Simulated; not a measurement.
A series of calculations on CoSn2

### Relaxation

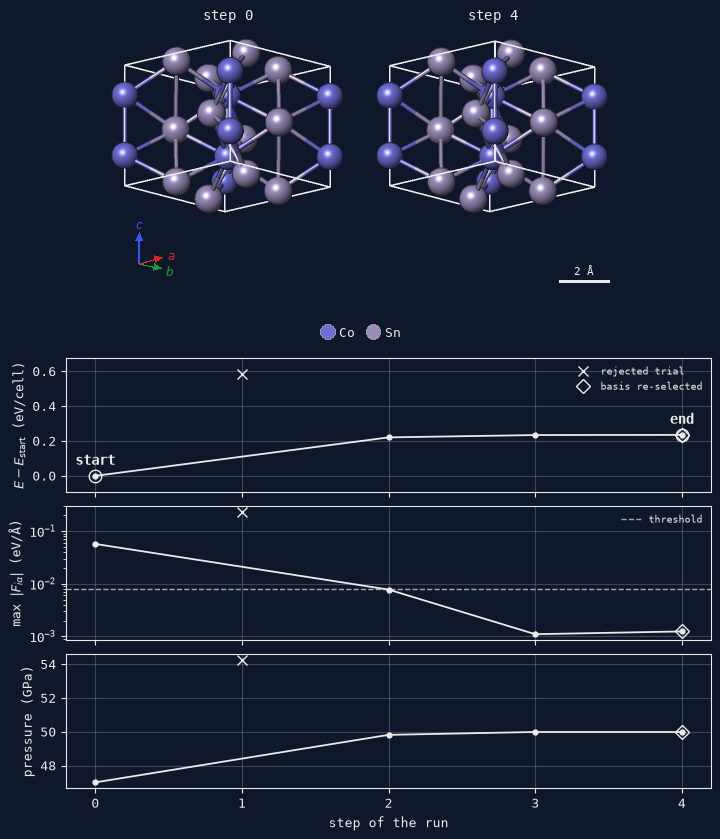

First and last geometry of a relaxation of solid CoSn2 (set up in I4/mcm), with the history of the run. Style: ball-and-stick. Shown: the conventional cell (2 times the calculation's cell), from a free direction. Lengths and directions refer to the drawn axes.

Case: relaxed at 50 GPa.

Computed with an electronic-structure code, DFT PBEsol, scalar-relativistic, plane waves, PAW.

Input file:
```yaml
crystal:
  lattice:
    - [-2.9134465127, 2.9134465127, 2.4994307972]
    - [2.9134465127, -2.9134465127, 2.4994307972]
    - [2.9134465127, 2.9134465127, -2.4994307972]
  atoms:
    - { symbol: Co, position: [0.25, 0.25, 0.0] }
    - { symbol: Co, position: [0.75, 0.75, 0.0] }
    - { symbol: Sn, position: [0.6649305066, 0.1649305066, 0.8298610133] }
    - { symbol: Sn, position: [0.1649305066, 0.3350694934, 0.5] }
    - { symbol: Sn, position: [0.3350694934, 0.8350694934, 0.1701389867] }
    - { symbol: Sn, position: [0.8350694934, 0.6649305066, 0.5] }
basis:
  ecutwfc: 420
kpoints:
  mp_grid: { grid: [10, 10, 10] }
hamiltonian:
  xc: pbesol
scf:
  occupations: { method: gaussian, width: 0.1 }
output:
  forces: true
  stress: true
  eigenvalues: true
relax:
  adjacent_minimum: "off"
  f_tol: 0.008
  max_steps: 50
  cell: { stress_tol: 0.08, p_target: 50.0 }
```

Command:
```bash
dft run input.yaml --threads 1 --pin off --max-ram 2560MiB --backend cpu --events-out ev --progress --plain --runs-dir out
```

Read the history and describe the run.

It converged. After 2 accepted moves (4 points after the start) the energy has risen by 0.235 eV per cell of the calculation. With the target pressure of 50 GPa, the enthalpy E + pV changes by −8.4 meV per cell of the calculation. The largest force component goes from 0.057 to 0.0012 eV/Å. Pressure: 47.01 GPa at the start and 49.99 GPa at the end. The line search rejected the trial step at point 1 of the run, counted from 0. At 1 point the geometry stayed and the basis and grid were re-selected for the new cell (energy shift of 0.9 meV per cell of the calculation at most each time). The largest moves relative to the cell, 0.005 Å, are those of Sn3, Sn4, Sn5 and Sn6. Sn6 goes along [−1 1 0]. Co stays in place. Cell: a = b 5.827 → 5.815 Å (−0.2 %), c 4.999 → 4.974 Å (−0.5 %). Volume −0.9 %. Some distances before and after: Sn3–Sn5 2.718 → 2.703 Å, Co1–Co2 2.499 → 2.487 Å, Sn3–Sn5 (another image) 2.866 → 2.858 Å, Co1–Sn3 2.509 → 2.504 Å. The space group stays I4/mcm (No. 140). Cost: 5 min on 1 thread of AMD EPYC 7R43 64-Core Processor (Zen 3) (shared host), peak memory 0.67 GiB.

### Relaxation

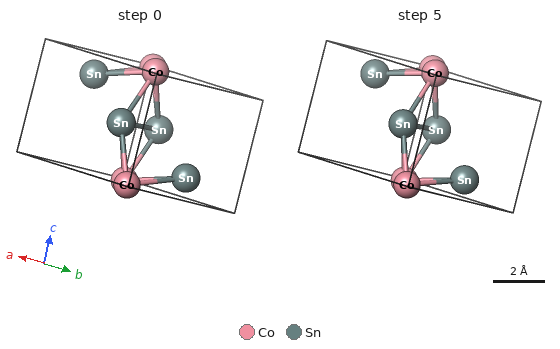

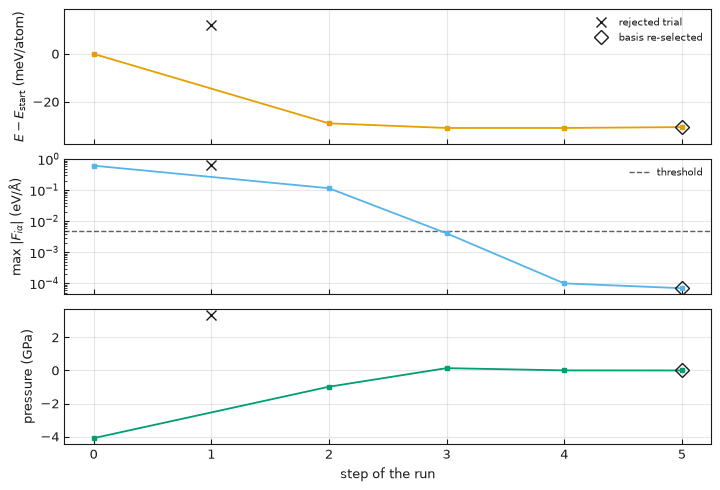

First and last geometry of a relaxation of a crystal of CoSn₂ (set up in I4/mcm), with the history of the run. A ball-and-stick model of the cell of the calculation, seen from a free direction.

All numbers below come from DFT PBEsol, scalar-relativistic, plane waves, PAW. (plane-wave cutoff 420 eV; k-point mesh 8 × 8 × 8; occupations gaussian; smearing width 0.1 eV; no spin polarisation; cell and atoms relaxed; force threshold 0.005 eV/Å; at most 80 steps)

Question: Did the run converge, and what did it change?

Answer: It converged. The energy falls by 30.5 meV per atom in 3 accepted moves (5 points after the start). Largest force component: 0.62 eV/Å at the start, under 0.0001 eV/Å at the end. The pressure goes from −4.09 to 0.00 GPa. The line search rejected the trial step at point 1 of the run, counted from 0. At 1 point the geometry stayed and the basis and grid were re-selected for the new cell (energy shift of 0.4 meV per atom at most each time). The largest moves relative to the cell, 0.074 Å, are those of Sn atoms. Co stays in place. The drawn cell changes as follows: a = b = c 5.263 → 5.196 Å (−1.3 %), γ 117.5° → 117.4°; the volume changes by −3.7 %. Near-neighbour distances that change, for instance: Sn–Sn 3.192 → 3.081 Å, Sn–Sn 2.844 → 2.954 Å, Co–Sn 2.759 → 2.702 Å, Co–Co 2.729 → 2.699 Å. The space group stays I4/mcm (No. 140). The run took 3.1 min on 1 thread of AMD EPYC 7R43 64-Core Processor (Zen 3) (shared host), peak memory 0.61 GiB.

### A change

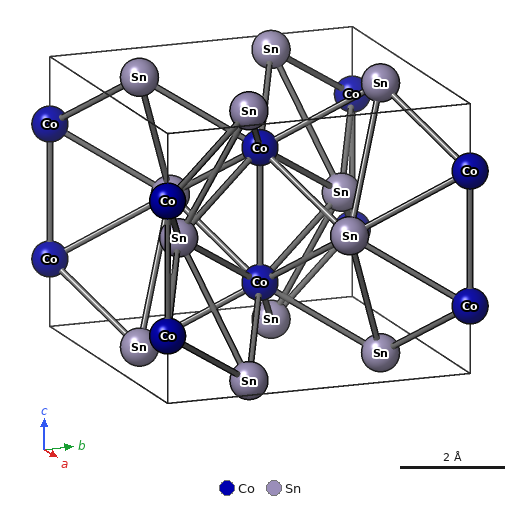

Reference structure: solid CoSn2 (set up in I4/mcm). The picture is a ball-and-stick view of the conventional cell (2 times the calculation's cell), seen slightly off an axis. Lengths and directions refer to the drawn axes.

Method: DFT PBEsol, scalar-relativistic, plane waves, PAW. (plane-wave cutoff 420 eV; occupations gaussian; smearing width 0.1 eV; no spin polarisation) The k-mesh is chosen for each cell (8×8×8, 10×10×10).

The variant: The crystal is put under a hydrostatic pressure of 50 GPa. Cell and atoms are relaxed at that pressure.

The input:

The input is the one shown above.

> Predict the response.

Energy change: +461 meV per atom. (The two runs use different k-meshes.) Pressure: 0.0 GPa before, 50.0 GPa after. The drawn cell changes as follows: a = b 6.280 → 5.815 Å (−7.4 %), c 5.398 → 4.974 Å (−7.9 %); the volume changes by −21.0 %. The largest moves relative to the cell, 0.016 Å, are those of Sn3, Sn4, Sn5 and Sn6. Sn3 goes along [−1 −1 0]. Co stays in place. Among the bonded contacts that change: Sn–Sn 2.954 → 2.703 Å, Sn–Sn 3.311 → 3.073 Å, Sn–Sn 3.081 → 2.858 Å, Co–Co 2.699 → 2.487 Å. The space group stays I4/mcm (No. 140).

The changed structure in the same view:

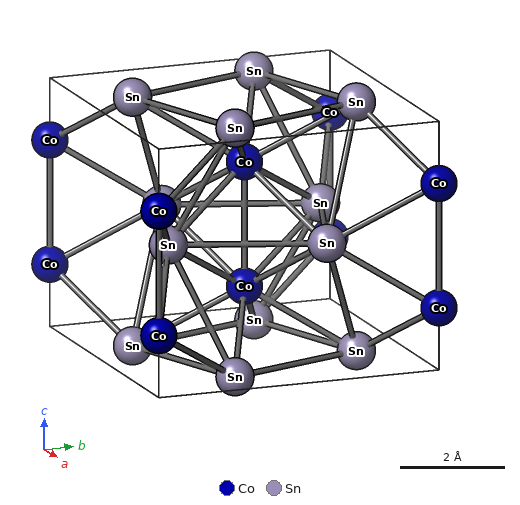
